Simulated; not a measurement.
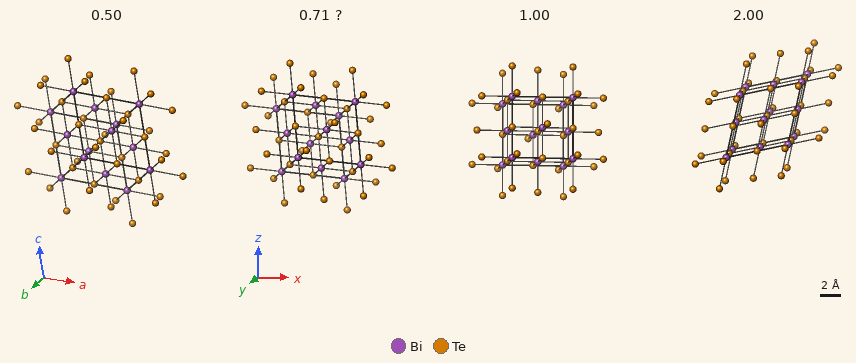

Solid BiTe (Fm-3m): the ratio of the cell's length along [111] to its lengths across, counted as 1 for the reference, is changed at fixed volume (a trigonal path), with the atoms kept at their fractional coordinates. x, y and z are the Cartesian axes of the input. Style: ball-and-stick. Shown: the conventional cell (4 times the calculation's cell), along the b axis, with a slight tilt. Lengths and directions refer to the drawn axes.

Method: DFT PBE, scalar-relativistic, plane waves, PAW. Set-up: plane-wave cutoff 420 eV; k-point mesh 14 × 14 × 14; occupations gaussian; smearing width 0.15 eV; no spin polarisation. Energies (free energies at the smearing named) are counted from the cell as listed in its source, which wasn't relaxed.

```
axial ratio over its reference value  E − E(ref) (meV/atom)
                                0.50                    187
                                0.60                    150
                                0.71                      ?
                                0.85                     −4
                                0.93                      0
                                1.00                      0
                                1.08                      0
                                1.20                     −1
                                1.41                     59
                                1.70                    266
                                2.00                    384
```

Fill in the missing row.

Answer. A straight line between the two neighbours gives 82 meV/atom. A cubic through the four nearest rows (0.50, 0.60, 0.85, 0.93) gives, with Lagrange weights, (−0.2251)(187) + (0.7840)(150) + (0.7260)(−4) + (−0.2849)(0) = 73 meV/atom. The calculation gives 44 meV/atom, so the cubic is 29 meV/atom too high and the straight line 38 meV/atom too high, as the curve bends upwards here.

The whole profile:

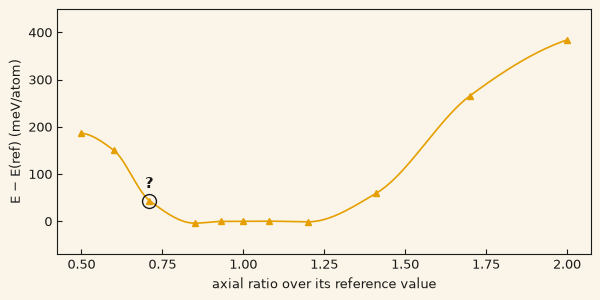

Cost: 11 of the runs behind this (PBE single point; inputs of 2 atoms) took 2.2 to 8.6 s of wall time each (median 5.3 s), on one thread of AMD EPYC 9R45 (Zen 5). Launch command: `dft run input.yaml --threads 1 --pin off --max-ram 2560MiB --backend cpu --events-out ev --progress --plain --runs-dir out`. The hosts were shared with other jobs. The program was a development build.
